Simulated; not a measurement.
## Nb3Ir in space group Pm-3n: the states at the Fermi level

Input file:

```yaml
crystal:
  lattice:
    - [5.134, 0.0, 0.0]
    - [0.0, 5.134, 0.0]
    - [0.0, 0.0, 5.134]
  atoms:
    - { symbol: Nb, position: [0.25, 0.0, 0.5] }
    - { symbol: Nb, position: [0.5, 0.75, 0.0] }
    - { symbol: Nb, position: [0.75, 0.0, 0.5] }
    - { symbol: Nb, position: [0.5, 0.25, 0.0] }
    - { symbol: Nb, position: [0.0, 0.5, 0.75] }
    - { symbol: Nb, position: [0.0, 0.5, 0.25] }
    - { symbol: Ir, position: [0.0, 0.0, 0.0] }
    - { symbol: Ir, position: [0.5, 0.5, 0.5] }
basis:
  ecutwfc: 500
kpoints:
  mp_grid: { grid: [8, 8, 8] }
hamiltonian:
  xc: r2scan
  pseudopotentials: { kind: paw }
scf:
  occupations: { method: gaussian, width: 0.05 }
output:
  forces: true
  eigenvalues: true
  eigenstates:
    nscf_kmesh: { grid: [22, 22, 22] }
    top_band: c6
    de_dk: true
    localisation: true
  stress: true
checkpoint:
  write: ck
  compress: false
  write_wavefunctions: false
  write_every: 100000
```

Launched as:

```sh
dft run input.yaml --threads 2 --pin off --max-ram 5120MiB --backend cpu --events-out ev --progress --plain --runs-dir out
```

All numbers here come from DFT r2SCAN, scalar-relativistic, plane waves, PAW; levels and slopes on a dense k mesh at the converged density. No spin polarisation. Mesh 22×22×22, interpolated with the band slopes. Cell and positions as given, without relaxation.

## 1. The sheets

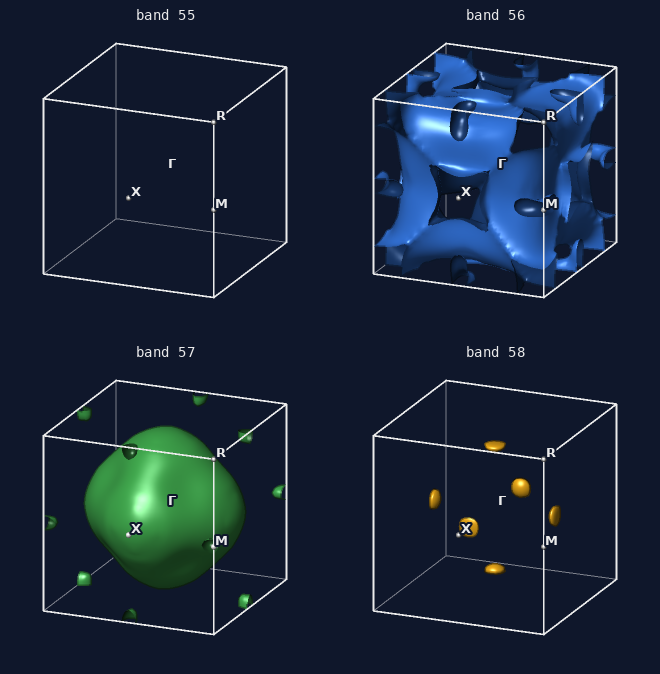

Computed Fermi surface of this crystal. Each panel holds one band. The brighter face of a sheet looks towards empty states.

Question: Summarise the topology of this Fermi surface.

Answer: Four bands cross the Fermi level; this is a three-dimensional metal.

Band 55: specks under 0.04 % of the zone, which the mesh doesn't resolve and which may come from the interpolation.
Band 56: three electron pockets centred at M (each 0.45 % of the zone) and an open network that joins neighbouring zones in all directions.
Band 57: one electron pocket centred at Γ (30 % of the zone) and three electron pockets centred at M (each 0.11 % of the zone).
Band 58: six electron pockets on the Γ–X line, no more than about three mesh steps wide (each 0.04 % of the zone), only 40 meV deep.
A pocket cut by a face of the zone is counted once with the part on the opposite face.
The shape of the surface of band 55, band 56 and band 58 changes its kind within 0.07 eV of this level, so small parts may appear, vanish, join or separate.

## 2. Weight on the atoms

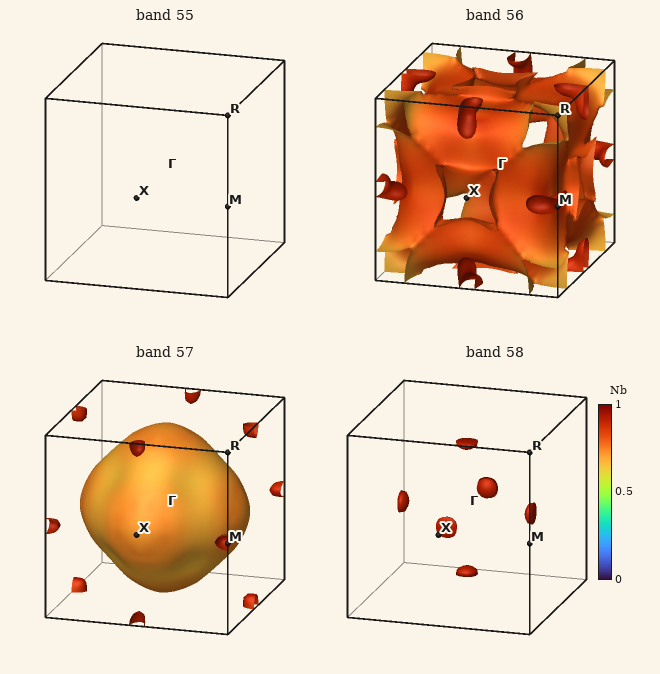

Fermi surface of this crystal, coloured by the weight of the states on Nb (Voronoi cells).

Question: How much Nb character do the sheets have, and what else?

Answer: Band 55: Nb (77 %) and Ir (23 %). Band 56: Nb (83 %) and Ir (17 %). Band 57: Nb (72 %) and Ir (28 %). Band 58: Nb (91 %) and Ir (9 %).

## 3. Cuts and bands

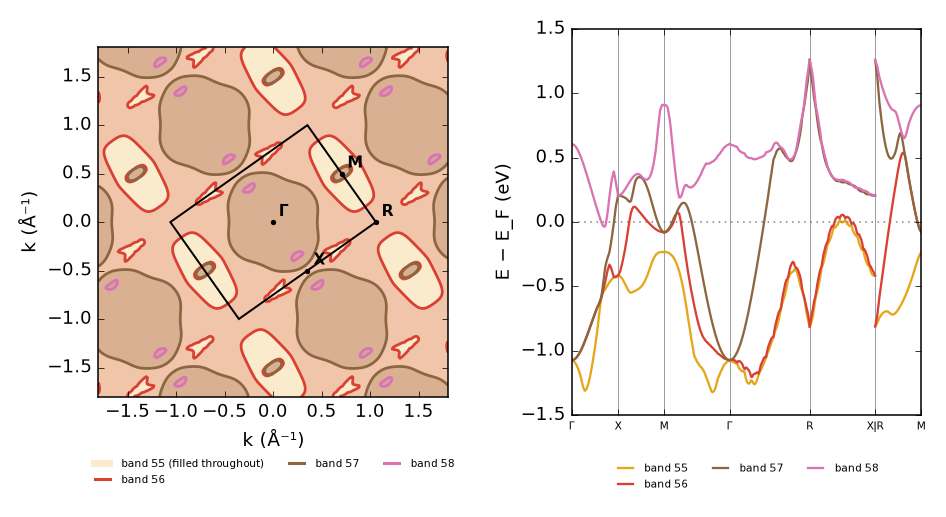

This crystal: cut through the Fermi surface in the plane through Γ, R and M, filled states shaded, and the bands that cross the Fermi level.

Question: For each band, read its level at the labelled points (eV from the Fermi level).

Answer:
```csv
band,Γ,R,M,X
band 55,−1.07,−0.81,−0.23,−0.41
band 56,−1.07,−0.81,−0.08,−0.41
band 57,−1.07,+1.26,−0.08,+0.21
band 58,+0.61,+1.26,+0.91,+0.21
```

Negative values are filled states.

Spin-orbit coupling is left out; with Nb and Ir it can split, shift or remove sheets. The Fermi level moves by 0.041 eV between the self-consistent and the finer mesh, more than the depth of the shallowest pocket, which is therefore unsettled, and so is the density of states. Necks and pockets thinner than about two mesh steps aren't resolved, so separate pockets may in truth be joined.

Time for the whole run: 4.9 min on 2 threads of Arm Neoverse N1, on a shared host, peak memory 1.9 GiB.
